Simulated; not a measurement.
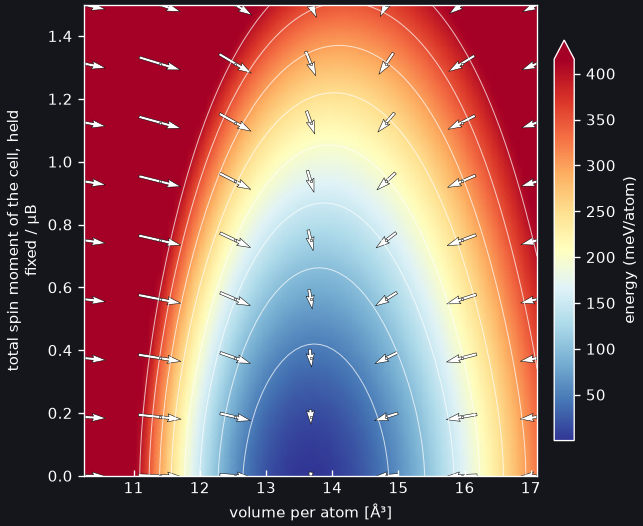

Energy landscape of Al₂Ru (I4/mmm, No. 139; 3 atoms in the cell). The energy is mapped over volume and a fixed ferromagnetic moment. Coordinates scanned: (1) volume per atom; (2) total spin moment of the cell, held fixed. Nothing is relaxed (shape and fractional coordinates fixed). Grid: 7 × 9 points. Points are written as (first, second). Energies are in meV/atom, from the lowest grid point. The moment is held fixed and parallel; antiferromagnetic orders weren't tried. All numbers below come from an electronic-structure code, DFT PBEsol, scalar-relativistic, plane waves, PAW. Settings: cutoff 420 eV, k-mesh 20×20×20, gaussian smearing 0.15 eV.

The picture shows a smooth colour map with a few white contour lines, dots at the grid points, arrows along the force (downhill), their lengths compressed, one colour for all values above the top of the scale. Between grid points the surface is interpolated. 

> What does the map say about the system?

The lowest grid point is at (13.68 Å³, 0.000 μB). It lies on the edge of the map, which is a mirror line here (the non-magnetic state). The highest grid point, (10.26 Å³, 1.500 μB), lies 1321 meV/atom above the lowest.

Grid values (meV/atom):

| second ↓, first → | 10.26 | 11.40 | 12.54 | 13.68 | 14.81 | 15.95 | 17.09 |
| --- | --- | --- | --- | --- | --- | --- | --- |
| 1.500 | 1321 | 757 | 469 | 357 | 360 | 438 | 564 |
| 1.312 | 1215 | 665 | 388 | 287 | 299 | 384 | 517 |
| 1.125 | 1122 | 583 | 317 | 225 | 245 | 337 | 476 |
| 0.938 | 1040 | 512 | 255 | 170 | 197 | 296 | 440 |
| 0.750 | 969 | 449 | 199 | 121 | 155 | 259 | 408 |
| 0.562 | 907 | 394 | 150 | 78 | 117 | 226 | 379 |
| 0.375 | 858 | 349 | 110 | 42 | 84 | 197 | 354 |
| 0.188 | 823 | 315 | 79 | 14 | 59 | 175 | 334 |
| 0.000 | 807 | 299 | 63 | 0 | 47 | 164 | 325 |

The whole map (63 points run) took 15 min on 4 threads of Arm Neoverse V2, with other jobs on the host.

PAW datasets: the set soft_1.
